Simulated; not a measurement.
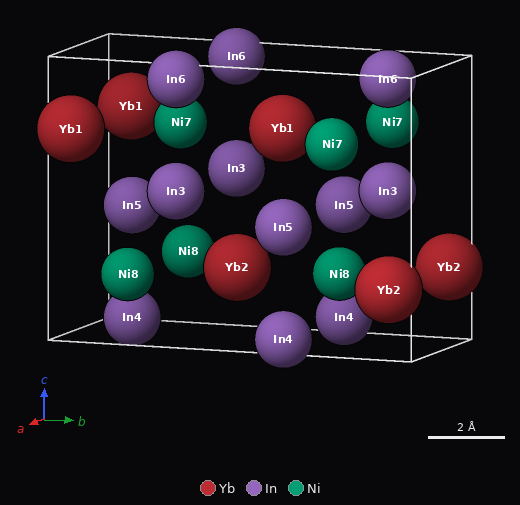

*The input geometry (spheres-only view of the cell 2 times as large as that of the calculation, set on its symmetry axes, seen slightly off an axis; atoms are numbered from 1 in the order of the input). An atom can appear more than once, as a periodic image.*

# Run report: YbIn$_{2}$Ni, single-point calculation (part 1 of 2)

- system: YbIn$_{2}$Ni (Cmcm, 8 atoms in the cell)
- method: DFT PBEsol, scalar-relativistic, plane waves, PAW, spin-polarised

The structure derives from an entry of the Crystallography Open Database. Figures and captions count atoms from 1; the log counts them from 0 in places.

## What the program printed
```
Yb: projections on atomic orbitals take those of the free atom [Kr 4d10] 4f14 5s2 5p6 5d0 6s2, of charge +0.00 (hamiltonian.pseudopotentials.projection_atoms); the dataset's partial waves leave at most 1.5e-4 of an orbital's norm unspanned inside its sphere
Engine: dft, aarch64-unknown-linux-gnu
Pseudopotentials: kind: paw
Pseudopotential: Yb, paw, valence charge 24, recommended cutoff 420 eV (normal), Yb.paw
Pseudopotential: In, paw, valence charge 13, recommended cutoff 420 eV (normal), In.paw
Pseudopotential: Ni, paw, valence charge 18, recommended cutoff 420 eV (normal), Ni.paw
Functional definition: PBEsol
  exchange = pbesol_x
  correlation = pbesol_c
Crystal: 8 atoms, lattice volume = 170.319 Å³
Basis set: ecut = 420 eV, 3339 PW (Γ), exchange–correlation on 80×80×108 points (8 copies of the dense FFT grid, shifted against one another)
Bands: 83, of which v1, the nominal top of the filled ones, is band 68 counted from 1 (67 counted from 0)
Symmetry: 8 space group operations
Space group: Cmcm (ITA 63), of the structure as read, at distance tolerance 5.5e-5 Å
Magnetic group: BNS 63.457 (UNI 555), of the structure as read, at distance tolerance 5.5e-5 Å
k-points: 21 of 64
Non-local potential: Yb, projectors of the file, l = 0: 3, l = 1: 2, l = 2: 2, l = 3: 3
Non-local potential: In, projectors of the file, l = 0: 2, l = 1: 2, l = 2: 2, l = 3: 2
Non-local potential: Ni, projectors of the file, l = 0: 3, l = 1: 2, l = 2: 3, l = 3: 1
PAW form: soft (Blöchl's): semilocal exchange-correlation on the pseudo side does not see the compensation charge
PAW frozen core: Yb, regenerated for the run's functional, and the local potential with it (the file was generated under x = pbe(κ = 0.804, μ = 0.2195149727645171), c = pbe(β = 0.06672455060314922))
PAW frozen core: In, regenerated for the run's functional, and the local potential with it (the file was generated under x = pbe(κ = 0.804, μ = 0.2195149727645171), c = pbe(β = 0.06672455060314922))
PAW frozen core: Ni, regenerated for the run's functional, and the local potential with it (the file was generated under x = pbe(κ = 0.804, μ = 0.2195149727645171), c = pbe(β = 0.06672455060314922))
PAW one-centre angular grid: Yb, 590 points (default); XC on 64 Gauss nodes
PAW one-centre angular grid: In, 590 points (default); XC on 64 Gauss nodes
PAW one-centre angular grid: Ni, 590 points (default); XC on 64 Gauss nodes
Initial density: superposition of atomic densities (chi_scale 0.1, normalization cell)
Starting moments: Σ|m| = 1.6 μB on 2 of 8 sites
Initial wavefunctions: pseudopotential atomic-orbital guess
Functional: x = pbesol(κ = 0.804, μ = 0.12345679012345678), c = pbesol(β = 0.046)
SCF iter   1: F=—  HF=-61073.520411 eV  |F-HF|=—  |Δ(HF+E_count)|=         —  Δρ=1.19e-1 (↑6.71e-2 ↓1.19e-1)  dr2=6.38e1  dr2_m=1.88e0  M=0.122 μB ∫|m|=0.242 μB  β_m=0.30  ethr=3.10e-3  ⟨swp⟩=6.1  Hψ=14943  notcnv=0  defer=17
preconditioner: auto → Kerker (q_TF=auto, 2.628 Å⁻¹)  [metal: Δε(μ)=0.008 eV  Ē_g=11.605 eV  σ=0.100 eV  W_gap=0.05  n_scr=54 (ndim 8)  ℏωp=30.6 eV  f_vac=0.000  D(μ)=47.27/eV (n_scr^D=1034)]
spin=Collinear: Kerker preconditioning applied to the charge; magnetization (m = ρ↑ − ρ↓) channel mixes plain (no charge-response kernel on spin).
SCF iter   2: F=—  HF=-61076.177989 eV  |F-HF|=—  |Δ(HF+E_count)|=    2.66e0  Δρ=7.02e-2 (↑7.02e-2 ↓5.28e-2)  dr2=1.64e1  dr2_m=4.26e-1  M=0.376 μB ∫|m|=0.538 μB  β_m=0.30  ethr=3.10e-3  ⟨swp⟩=3.9  Hψ=9057  notcnv=0  defer=332
SCF iter   3: F=—  HF=-61068.860839 eV  |F-HF|=—  |Δ(HF+E_count)|=    7.32e0  Δρ=3.65e-2 (↑1.89e-2 ↓3.65e-2)  dr2=5.62e0  dr2_m=4.95e-1  M=0.159 μB ∫|m|=0.288 μB  β_m=0.30  ethr=3.10e-3  ⟨swp⟩=4.6  Hψ=8879  notcnv=0  defer=347
SCF iter   4: F=—  HF=-61068.780732 eV  |F-HF|=—  |Δ(HF+E_count)|=   8.01e-2  Δρ=4.24e-2 (↑3.40e-2 ↓4.24e-2)  dr2=1.20e1  dr2_m=3.05e-1  M=0.135 μB ∫|m|=0.297 μB  β_m=0.30  ethr=3.10e-3  ⟨swp⟩=2.7  Hψ=5293  notcnv=0  defer=345
SCF iter   5: F=—  HF=-61069.188423 eV  |F-HF|=—  |Δ(HF+E_count)|=   4.08e-1  Δρ=5.89e-2 (↑5.89e-2 ↓5.34e-2)  dr2=1.62e1  dr2_m=9.90e-2  M=0.279 μB ∫|m|=0.479 μB  β_m=0.30  ethr=3.10e-3  ⟨swp⟩=3.2  Hψ=6352  notcnv=0  defer=350
SCF iter   6: F=—  HF=-61068.125454 eV  |F-HF|=—  |Δ(HF+E_count)|=    1.06e0  Δρ=2.72e-2 (↑1.98e-2 ↓2.72e-2)  dr2=3.18e0  dr2_m=1.21e-1  M=0.260 μB ∫|m|=0.404 μB  β_m=0.30  ethr=3.10e-3  ⟨swp⟩=3.0  Hψ=6294  notcnv=0  defer=346
SCF iter   7: F=—  HF=-61068.043493 eV  |F-HF|=—  |Δ(HF+E_count)|=   8.20e-2  Δρ=1.62e-2 (↑1.09e-2 ↓1.62e-2)  dr2=9.29e-1  dr2_m=6.75e-2  M=0.087 μB ∫|m|=0.214 μB  β_m=0.30  ethr=2.34e-3  ⟨swp⟩=2.0  Hψ=5310  notcnv=0  defer=346
Mixer restart at iter 7: flushing history
spin-set hold released at iteration 7 (site moments contracting): the magnetisation degrees of freedom join the quasi-Newton model from the next iteration; the mixer history was flushed
SCF iter   8: F=—  HF=-61068.468190 eV  |F-HF|=—  |Δ(HF+E_count)|=   4.25e-1  Δρ=5.80e-2 (↑3.75e-2 ↓5.80e-2)  dr2=1.47e1  dr2_m=2.03e-1  M=0.482 μB ∫|m|=0.586 μB  β_m=0.10  ethr=6.83e-4  ⟨swp⟩=3.0  Hψ=7072  notcnv=0  defer=358  recentre
SCF iter   9: F=—  HF=-61067.995364 eV  |F-HF|=—  |Δ(HF+E_count)|=   4.73e-1  Δρ=1.29e-2 (↑1.12e-2 ↓1.29e-2)  dr2=7.31e-1  dr2_m=5.42e-2  M=0.089 μB ∫|m|=0.209 μB  β_m=0.06  ethr=6.83e-4  ⟨swp⟩=2.9  Hψ=5521  notcnv=0  defer=358
SCF iter  10: F=—  HF=-61067.948796 eV  |F-HF|=—  |Δ(HF+E_count)|=   4.66e-2  Δρ=9.92e-3 (↑7.87e-3 ↓9.92e-3)  dr2=3.41e-1  dr2_m=4.67e-2  M=0.092 μB ∫|m|=0.206 μB  β_m=0.02  ethr=5.38e-4  ⟨swp⟩=1.3  Hψ=3531  notcnv=0  defer=349
SCF iter  11: F=—  HF=-61067.924476 eV  |F-HF|=—  |Δ(HF+E_count)|=   2.43e-2  Δρ=5.91e-3 (↑5.68e-3 ↓5.91e-3)  dr2=6.87e-2  dr2_m=3.81e-2  M=0.107 μB ∫|m|=0.214 μB  β_m=0.07  ethr=2.51e-4  ⟨swp⟩=1.5  Hψ=3170  notcnv=0  defer=349
SCF iter  12: F=—  HF=-61067.962352 eV  |F-HF|=—  |Δ(HF+E_count)|=   3.79e-2  Δρ=1.66e-2 (↑1.34e-2 ↓1.66e-2)  dr2=1.37e0  dr2_m=2.15e-2  M=0.112 μB ∫|m|=0.199 μB  β_m=0.05  ethr=5.05e-5  ⟨swp⟩=2.0  Hψ=6543  notcnv=0  defer=348  recentre
SCF iter  13: F=—  HF=-61067.913387 eV  |F-HF|=—  |Δ(HF+E_count)|=   4.90e-2  Δρ=5.06e-3 (↑4.58e-3 ↓5.06e-3)  dr2=7.42e-2  dr2_m=1.73e-2  M=0.073 μB ∫|m|=0.156 μB  β_m=0.09  ethr=5.05e-5  ⟨swp⟩=2.0  Hψ=4826  notcnv=0  defer=345
SCF iter  14: F=—  HF=-61067.947552 eV  |F-HF|=—  |Δ(HF+E_count)|=   3.42e-2  Δρ=1.40e-2 (↑1.33e-2 ↓1.40e-2)  dr2=1.22e0  dr2_m=4.95e-3  M=0.011 μB ∫|m|=0.074 μB  β_m=0.28  ethr=5.05e-5  ⟨swp⟩=2.0  Hψ=5139  notcnv=0  defer=345  recentre
SCF iter  15: F=—  HF=-61067.934733 eV  |F-HF|=—  |Δ(HF+E_count)|=   1.28e-2  Δρ=1.02e-2 (↑1.00e-2 ↓1.02e-2)  dr2=6.75e-1  dr2_m=3.03e-3  M=-0.010 μB ∫|m|=0.073 μB  β_m=0.34  ethr=5.05e-5  ⟨swp⟩=1.3  Hψ=3827  notcnv=0  defer=344
SCF iter  16: F=—  HF=-61067.946761 eV  |F-HF|=—  |Δ(HF+E_count)|=   1.20e-2  Δρ=1.24e-2 (↑1.24e-2 ↓1.12e-2)  dr2=9.58e-1  dr2_m=1.28e-3  M=-0.052 μB ∫|m|=0.074 μB  β_m=0.26  ethr=5.05e-5  ⟨swp⟩=1.2  Hψ=3206  notcnv=0  defer=344
SCF iter  17: F=—  HF=-61067.927002 eV  |F-HF|=—  |Δ(HF+E_count)|=   1.98e-2  Δρ=7.89e-3 (↑7.89e-3 ↓6.67e-3)  dr2=3.70e-1  dr2_m=8.46e-4  M=-0.065 μB ∫|m|=0.075 μB  β_m=0.15  ethr=5.05e-5  ⟨swp⟩=1.8  Hψ=4316  notcnv=0  defer=344
SCF iter  18: F=—  HF=-61067.917168 eV  |F-HF|=—  |Δ(HF+E_count)|=   9.83e-3  Δρ=4.47e-3 (↑4.47e-3 ↓3.86e-3)  dr2=1.26e-1  dr2_m=1.84e-4  M=-0.072 μB ∫|m|=0.072 μB  β_m=0.15  ethr=5.05e-5  ⟨swp⟩=1.4  Hψ=3179  notcnv=0  defer=344
SCF iter  19: F=—  HF=-61067.910752 eV  |F-HF|=—  |Δ(HF+E_count)|=   6.42e-3  Δρ=8.21e-4 (↑4.06e-4 ↓8.21e-4)  dr2=1.34e-3  dr2_m=4.00e-4  M=-0.040 μB ∫|m|=0.041 μB  β_m=0.27  ethr=5.05e-5  ⟨swp⟩=1.3  Hψ=3152  notcnv=0  defer=344
SCF iter  20: F=—  HF=-61067.910785 eV  |F-HF|=—  |Δ(HF+E_count)|=   3.23e-5  Δρ=1.39e-3 (↑1.39e-3 ↓3.49e-4)  dr2=3.67e-3  dr2_m=4.95e-4  M=-0.021 μB ∫|m|=0.035 μB  β_m=0.27  ethr=9.85e-7  ⟨swp⟩=2.0  Hψ=6553  notcnv=0  defer=344
SCF iter  21: F=—  HF=-61067.910711 eV  |F-HF|=—  |Δ(HF+E_count)|=   7.38e-5  Δρ=6.67e-4 (↑6.67e-4 ↓4.73e-4)  dr2=8.59e-4  dr2_m=2.07e-4  M=-0.023 μB ∫|m|=0.026 μB  β_m=0.25  ethr=9.85e-7  ⟨swp⟩=1.9  Hψ=4076  notcnv=0  defer=344
SCF iter  22: F=—  HF=-61067.910675 eV  |F-HF|=—  |Δ(HF+E_count)|=   3.58e-5  Δρ=4.24e-4 (↑2.41e-4 ↓4.24e-4)  dr2=3.27e-4  dr2_m=1.46e-4  M=-0.021 μB ∫|m|=0.025 μB  β_m=0.12  ethr=6.31e-7  ⟨swp⟩=2.0  Hψ=4477  notcnv=0  defer=344
SCF iter  23: F=—  HF=-61067.910768 eV  |F-HF|=—  |Δ(HF+E_count)|=   9.27e-5  Δρ=3.80e-4 (↑1.29e-4 ↓3.80e-4)  dr2=4.14e-4  dr2_m=4.39e-5  M=-0.013 μB ∫|m|=0.016 μB  β_m=0.31  ethr=2.40e-7  ⟨swp⟩=1.8  Hψ=3800  notcnv=0  defer=344
SCF iter  24: F=—  HF=-61067.910820 eV  |F-HF|=—  |Δ(HF+E_count)|=   5.26e-5  Δρ=2.45e-4 (↑1.84e-4 ↓2.45e-4)  dr2=2.85e-4  dr2_m=6.29e-6  M=-0.001 μB ∫|m|=0.005 μB  β_m=0.59  ethr=2.40e-7  ⟨swp⟩=1.9  Hψ=3857  notcnv=0  defer=344
SCF iter  25: F=—  HF=-61067.910816 eV  |F-HF|=—  |Δ(HF+E_count)|=   4.51e-6  Δρ=1.20e-4 (↑1.20e-4 ↓1.08e-4)  dr2=6.87e-5  dr2_m=1.92e-6  M=0.001 μB ∫|m|=0.003 μB  β_m=0.58  ethr=2.09e-7  ⟨swp⟩=1.5  Hψ=3410  notcnv=0  defer=344
SCF iter  26: F=—  HF=-61067.911008 eV  |F-HF|=—  |Δ(HF+E_count)|=   1.93e-4  Δρ=2.29e-4 (↑1.88e-4 ↓2.29e-4)  dr2=2.85e-4  dr2_m=2.15e-6  M=0.002 μB ∫|m|=0.003 μB  β_m=0.58  ethr=5.05e-8  ⟨swp⟩=2.0  Hψ=5666  notcnv=0  defer=344
SCF iter  27: F=—  HF=-61067.910994 eV  |F-HF|=—  |Δ(HF+E_count)|=   1.39e-5  Δρ=4.96e-5 (↑4.96e-5 ↓3.52e-5)  dr2=9.19e-6  dr2_m=1.11e-7  M=-0.001 μB ∫|m|=0.001 μB  β_m=0.79  ethr=5.05e-8  ⟨swp⟩=2.1  Hψ=4248  notcnv=0  defer=344
SCF iter  28: F=—  HF=-61067.910996 eV  |F-HF|=—  |Δ(HF+E_count)|=   1.11e-6  Δρ=4.35e-5 (↑3.92e-5 ↓4.35e-5)  dr2=1.18e-5  dr2_m=2.33e-8  M=-0.000 μB ∫|m|=0.000 μB  β_m=0.79  ethr=6.76e-9  ⟨swp⟩=1.9  Hψ=3322  notcnv=0  defer=344
iter 29 did not close the SCF: its close was put off for a magnetic moment that had not settled (scf_convergence_deferred on its scf_iter line)
SCF iter  29: F=-61067.910995 eV  HF=-61067.910995 eV  |F-HF|=5.08e-9  |Δ(HF+E_count)|=   7.25e-7  Δρ=2.57e-6 (↑1.60e-6 ↓2.57e-6)  dr2=2.50e-8  dr2_m=9.18e-10  M=-0.000 μB ∫|m|=0.000 μB  β_m=0.89  ethr=7.35e-11  ⟨swp⟩=12.3  Hψ=21628  notcnv=0
SCF iter  30: F=—  HF=-61067.910995 eV  |F-HF|=—  |Δ(HF+E_count)|=   1.64e-8  Δρ=5.84e-6 (↑5.14e-6 ↓5.84e-6)  dr2=1.85e-7  dr2_m=2.70e-10  M=-0.000 μB ∫|m|=0.000 μB  β_m=0.81  ethr=1.84e-11  ⟨swp⟩=2.0  Hψ=5651  notcnv=0  recentre
SCF iter  31: F=—  HF=-61067.910995 eV  |F-HF|=—  |Δ(HF+E_count)|=   4.30e-9  Δρ=4.66e-6 (↑4.66e-6 ↓4.49e-6)  dr2=1.26e-7  dr2_m=1.00e-10  M=-0.000 μB ∫|m|=0.000 μB  β_m=0.57  ethr=1.84e-11  ⟨swp⟩=2.5  Hψ=5978  notcnv=0
SCF iter  32: F=-61067.910995 eV  HF=-61067.910995 eV  |F-HF|=1.67e-9  |Δ(HF+E_count)|=   1.07e-8  Δρ=5.61e-7 (↑3.48e-7 ↓5.61e-7)  dr2=1.69e-9  dr2_m=2.48e-11  M=0.000 μB ∫|m|=0.000 μB  ethr=1.84e-11  ⟨swp⟩=4.0  Hψ=10013  notcnv=0
WARN: the starting moments were not kept: the SCF closed with an absolute magnetisation of 8.7e-6 μB, where they sum to 1.6 μB in size (2 sites). That is at most 0.1 of that sum. Measured as dr2_m measures the in/out step, that magnetisation stands 2.4e-11 eV from none, at or under the dr2_threshold of 1.0e-7 eV: it is no larger than a step whose dr2_m would equal this threshold. The system may hold no moment; this SCF shows only that its start led to no more than that. To try another start: raise the starting moments (crystal.atoms[].spin, magnetization.per_species, magnetization.initial_magnetization, or on a non-collinear deck that types none of these the spinor_matrix: blocks that start its atoms; where the total moment is fixed, keep their sum and leave initial_magnetization as it is; typed ones take the place of any that the run laid by itself, positive ones on a crystal's lanthanoids without a Hubbard term where scf.initial_density.shell_occupations: [] is typed) or, if the notice of its spin-set hold's release reads "site moments contracting" or "site moments show no strong build", lengthen the hold (scf.mixing.spin_hold: { on: { confirm: 4 } }). Each may lead to a state that holds a moment. A second SCF, from the converged charge density, with the starting moments and any scf.initial_density.shell_occupations laid on it anew, would have followed, and was not run: the deck does not ask for one (magnetization.retry_lost_moments is false, the default). To let it run, set magnetization.retry_lost_moments: true and run the deck again, where that key's refused combinations let it; where memory then withholds it, that run's warning says so.
SCF 1 converged in 32 iterations: F = -61067.910995 eV  dr2 = 1.69e-9
  greatest PAW one-centre occupation: 1.001 electrons in one spin orbital (limit 2), on the Ni atom at site 7 (counted from 0), in its partial waves of l = 1
```

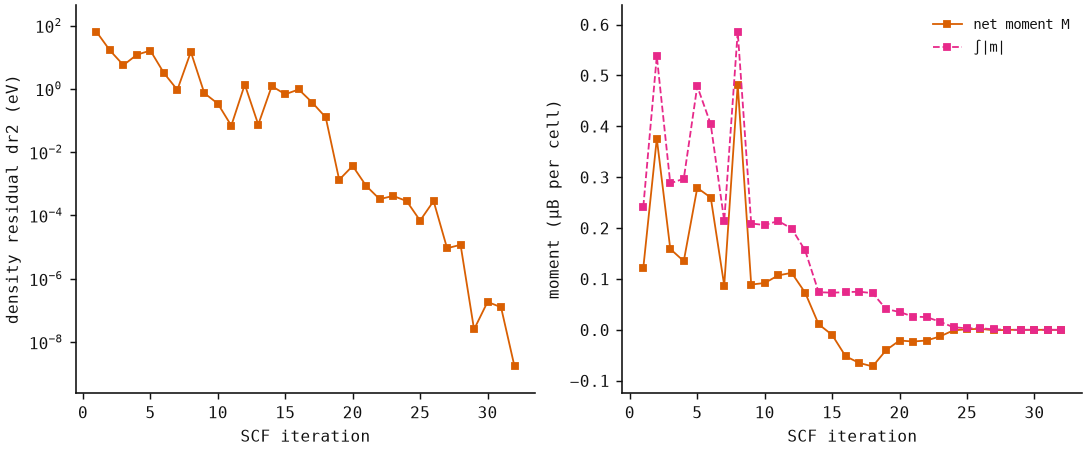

*Convergence of the self-consistent field: density residual dr2 and magnetic moment against the SCF iteration.*

The residual falls unevenly and jumps up by a factor of two or more 7 times on the way down. The net moment goes from 0.1 to 0.0 μB per cell, and ∫|m| falls to zero.

Time and hardware: the PBEsol single point behind this (8 atoms in its input) took 16 s on 8 threads of Arm Neoverse V1, with a peak memory of 1.2 GiB. Command: `dft run input.yaml --threads 8 --pin off --max-ram 14336MiB --backend cpu --events-out ev --progress --plain --runs-dir out`. The host was shared, and the program was a development build.
